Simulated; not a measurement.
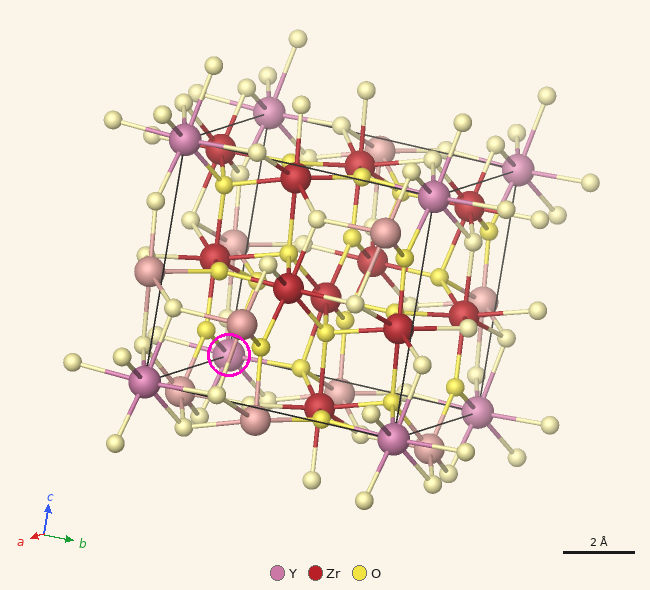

Shown here is a ball-and-stick view of the crystal, taken slightly off an axis. The simulation cell is outlined; an atom on or near a face, edge or corner is repeated at each equivalent position. Bonds that leave the box are completed with the atoms at their other ends, in fainter colours.

Cell parameters: a = 6.73 Å, b = 7.31 Å, c = 7.31 Å, α = 90.92°, β = 116.26°, γ = 116.26°.

Bond cut-offs: O–Y up to 3.33 Å, O–Zr up to 2.63 Å (cut-off distances).

The composition is YZr₇O₁₆.

> What lies around Zr?

Seven O at about 2.0 to 2.2 Å. Some metal-metal contacts may not be counted.

> Look at the ringed atom: what is it and what does it bond to?

It is the only yttrium atom in the cell, bonded to seven O at about 2.2 to 2.3 Å.

> In how many dimensions do the bonds extend?

The bonds build a three-dimensional framework.

Source of the structure: a structure listed in the Materials Project, repeated into a supercell with a point defect put in. The atoms were relaxed in a fixed cell with DFT PBEsol, scalar-relativistic, plane waves, PAW.

Run time: the PBEsol relaxation behind this (24 atoms in its input) took 34 s of wall time on 8 threads of Intel Xeon Platinum 8581C (Emerald Rapids), with a peak memory of 1.5 GiB. The host was shared, and the program was a development build.
